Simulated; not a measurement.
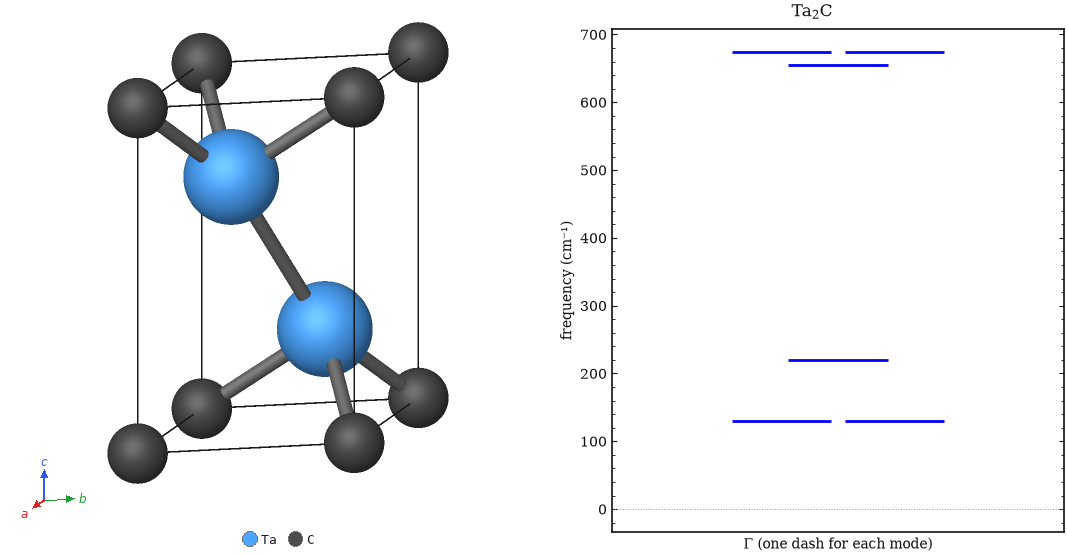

The figure shows the zone-centre optical phonon frequencies (the three acoustic modes are left out) for Ta₂C, space group P-3m1 (No. 164). The conventional cell is drawn beside the plot.

Starting cell:
```xyz
3
Lattice="3.0771 0.0000 0.0000 -1.5386 2.6649 0.0000 0.0000 0.0000 4.8881" Properties=species:S:1:pos:R:3 pbc="T T T"
Ta    0.0000    1.7766    1.2371
Ta    1.5386    0.8883    3.6510
C     0.0000    0.0000    0.0000
```

Computed with an electronic-structure code: harmonic phonon frequencies at the zone centre with atoms at rest in the given cell, without the long-range term of polar modes, the three translations left out, imaginary frequencies are negative; plane waves with PAW datasets, Γ-centred k mesh. Level: LDA, no spin polarisation.

wave cutoff 420 eV; k mesh 18×18×8; occupations Fermi–Dirac; smearing width 0.15 eV; pressure 0 GPa; phonon method linear response.

> What do the frequencies say about stability?

No frequency is imaginary, so the structure is stable to these displacements (zone-boundary modes weren't tested here).

> Where does the highest mode lie?

The highest mode lies at 674.0 cm⁻¹.

Keep in mind: metal sensitive to the k mesh.

The computed values:

```json
{"frequency (cm⁻¹)": "130.3"}
{"frequency (cm⁻¹)": "130.3"}
{"frequency (cm⁻¹)": "220.0"}
{"frequency (cm⁻¹)": "655.3"}
{"frequency (cm⁻¹)": "674.0"}
{"frequency (cm⁻¹)": "674.0"}
```

A run of the LDA phonon calculation behind this took 3 min of wall time on one thread of Intel Xeon Platinum 8488C (Sapphire Rapids), with a peak memory of 1.8 GiB. The command was `dft run input.yaml --threads 1 --pin off --max-ram 3072MiB --backend cpu --events-out ev --progress --plain --runs-dir out`. The host was shared with other jobs. The program was a development build.
